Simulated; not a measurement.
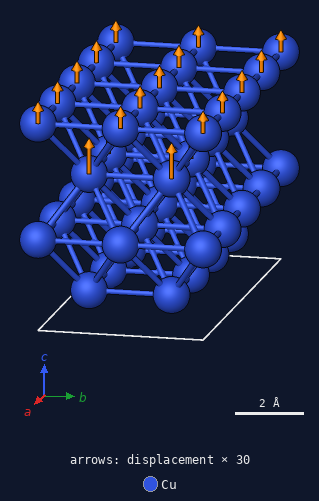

This is a constrained relaxation of a slab of composition Cu (cut from the Fm-3m phase). The starting structure is drawn; orange arrows show the displacements, magnified 30 times.

The picture is a ball-and-stick view of the 2 × 1 repeat of the cell, outlined in the plane, without the vacuum, seen slightly off an axis.

Case: clean slab, lower planes held. The slab is the (1 0 0) face of Cu. 8 atoms are held fixed.

Computed with an electronic-structure code, DFT PBE+D3(BJ), scalar-relativistic, plane waves, PAW. (plane-wave cutoff 420 eV; k-point mesh 4 × 4 × 1; occupations gaussian; smearing width 0.1 eV; no spin polarisation; dipole correction; atoms relaxed in a fixed cell; force threshold 0.03 eV/Å; at most 70 steps)

Describe the change and its energy.

Answer. The largest moves, 0.038 Å, are those of Cu atoms. The cell stays as it was. Some distances before and after: Cu–Cu 2.520 → 2.546 Å, Cu–Cu 2.520 → 2.510 Å. Over 2 accepted moves (3 points after the start) the energy falls by 14.2 meV per cell of the calculation. Largest force component left free by the constraints: 0.22 eV/Å at the start, 0.0021 eV/Å at the end. 1 step only repeated the SCF at the same geometry.

Timing: a run of the PBE+D3(BJ) relaxation behind this (16 atoms in its input) took 17 s on 8 threads of Intel Xeon 6975P-C (Granite Rapids), with a peak memory of 2.4 GiB. The command was `dft run input.yaml --threads 8 --pin off --max-ram 20480MiB --backend cpu --events-out ev --progress --plain --runs-dir out`. The host was shared with other jobs. The program was a development build.
